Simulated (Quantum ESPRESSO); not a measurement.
## A series of single points on MoSi₂

System: MoSi₂ (I4/mmm, 3 atoms in the cell).
Method: Kohn-Sham DFT of a periodic cell, PBEsol, GBRV 1.5 PBEsol, no spin polarisation (Quantum ESPRESSO 7.5).

The 7 runs differ only in the geometry, by an even scaling of the cell at fixed fractional positions. The structure derives from an entry of the Crystallography Open Database.

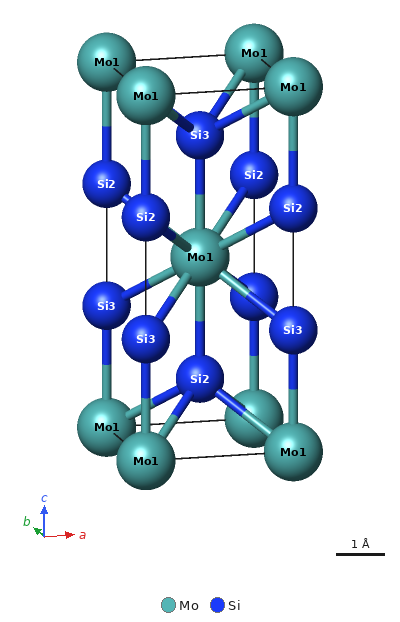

Figure 1. The structure of run 4 (ball-and-stick view of the cell 2 times as large as that of the calculation, set on its symmetry axes, seen slightly off an axis; atoms are numbered from 1 in the order of the input).

**Input of run 4**
```
&CONTROL
  calculation = 'scf'
  prefix = 'pwscf'
  outdir = './tmp'
  pseudo_dir = './pseudo'
  tstress = .true.
  disk_io = 'nowf'
/
&SYSTEM
  ibrav = 0
  nat = 3
  ntyp = 2
  ecutwfc = 45
  ecutrho = 360
  nbnd = 18
  occupations = 'smearing'
  smearing = 'fd'
  degauss = 0.00367493
/
&ELECTRONS
  conv_thr = 6d-10
  electron_maxstep = 120
  mixing_beta = 0.5
/
ATOMIC_SPECIES
Mo    95.9500 mo_pbesol_v1.uspp.F.UPF
Si    28.0850 si_pbesol_v1.uspp.F.UPF
CELL_PARAMETERS angstrom
  -1.6000000000    1.6000000000    3.9305000000
   1.6000000000   -1.6000000000    3.9305000000
   1.6000000000    1.6000000000   -3.9305000000
ATOMIC_POSITIONS crystal
Mo     0.0000000000    0.0000000000    0.0000000000
Si     0.6670000000    0.6670000000    0.0000000000
Si     0.3330000000    0.3330000000    0.0000000000
K_POINTS automatic
12 12 12 0 0 0
```

Command:
```bash
OMP_NUM_THREADS=1 mpirun -n 2 pw.x -nk 2 -in pw.in > pw.out
```

Run 5 differs from it as follows:
```diff
-  -1.6000000000    1.6000000000    3.9305000000
-   1.6000000000   -1.6000000000    3.9305000000
-   1.6000000000    1.6000000000   -3.9305000000
+  -1.6105963353    1.6105963353    3.9565305599
+   1.6105963353   -1.6105963353    3.9565305599
+   1.6105963353    1.6105963353   -3.9565305599
```

**Results, with one run withheld**

```csv
run,volume per atom (Å³),"free energy per atom, from the lowest run given (meV)",pressure (GPa)
1,12.611,22.16,11.84
2,12.879,6.69,6.32
3,13.148,0.00,1.36
4,13.416,1.16,−3.07
5,13.684,?,?
6,13.953,23.90,−10.61
7,14.221,44.07,−13.79
```

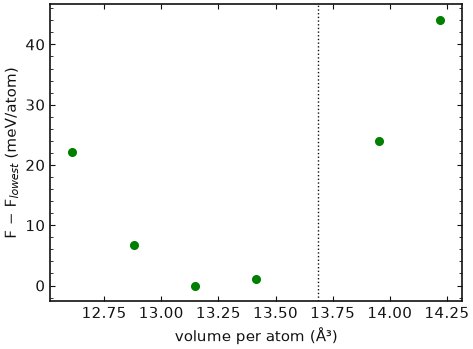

Figure 2. Free energy per atom of the runs given; the dotted line marks run 5.

Estimate the energy of run 5 from the others.

A cubic polynomial in V^(−2/3) (the Birch–Murnaghan form), fitted to the 6 runs given, misses them by at most 0.01 meV per atom. With x = V^(−2/3) − 0.17768 Å⁻², it reads F = 0.21003 − 1306.4 x + 6.4639e+05 x² + 7.3933e+05 x³ (meV per atom). At run 5 it gives 9.35 meV per atom, and the run itself gives 9.37. The slope of the fit gives a pressure −dF/dV of −6.85 GPa there, and the run prints −7.05 GPa. The two needn't agree exactly: the fit is approximate, and the printed stress carries an error of its own. The fit has its minimum at 13.239 Å³ per atom, where V d²F/dV² gives 223 GPa. Cell shape and fractional positions are held, so this is the stiffness under even scaling; the relaxed bulk modulus wasn't computed.

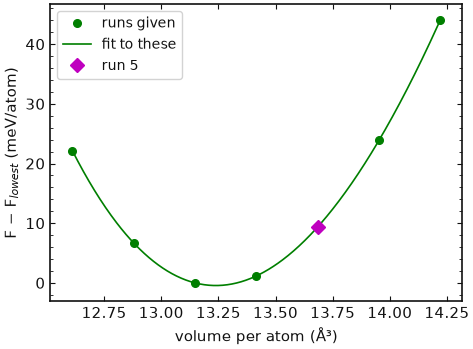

Figure 3. The fit and the withheld run.

**Some lines of the output (run 5)**
```
[...]
     unit-cell volume          =     277.0413 (a.u.)^3
     number of k points=   163  Fermi-Dirac smearing, width (Ry)=  0.0037
     total energy              =    -158.57902672 Ry
     total energy              =    -158.58207718 Ry
     total energy              =    -158.58969928 Ry
     total energy              =    -158.59051696 Ry
     total energy              =    -158.59057301 Ry
     total energy              =    -158.59057425 Ry
     total energy              =    -158.59057441 Ry
     the Fermi energy is    15.6050 ev
!    total energy              =    -158.59057441 Ry
     The total energy is F=E-TS. E is the sum of the following terms:
     Computing stress (Cartesian axis) and pressure
          total   stress  (Ry/bohr**3)                   (kbar)     P=      -70.52
```

Timing: 7 timed runs behind this (PBEsol single point; inputs of 3 atoms) took 42 to 57 s of wall time each (median 51 s), on 2 MPI ranks of Arm Neoverse V2. The hosts were shared with other jobs, which can slow a run.
